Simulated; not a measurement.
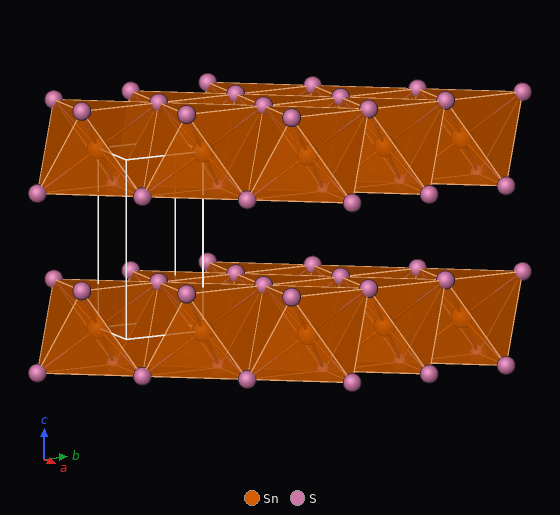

Polyhedra are drawn about Sn (bonds: S–Sn below 2.9 Å); other atoms are plain spheres.

System SnS₂ (space group P-3m1, No. 164); source of the atomic positions: coordinates from a relaxation with the program, DFT PBEsol, scalar-relativistic, plane waves, PAW.

**What figure surrounds each Sn atom, and what does it share with the other drawn polyhedra?**

Sn: SnS6 octahedron, sharing edges with six neighbours.

**How do these polyhedra hang together as a whole?**

They form layers of edge-sharing octahedra parallel to (001).

**How far apart are the centres of linked polyhedra?**

Centre to centre across a shared edge: 3.65 Å.

The PBEsol elastic-constant run behind this (3 atoms in its input) took 5.1 min of wall time on one thread of Arm Neoverse V2, with a peak memory of 0.55 GiB. The host was shared, and the program was a development build.
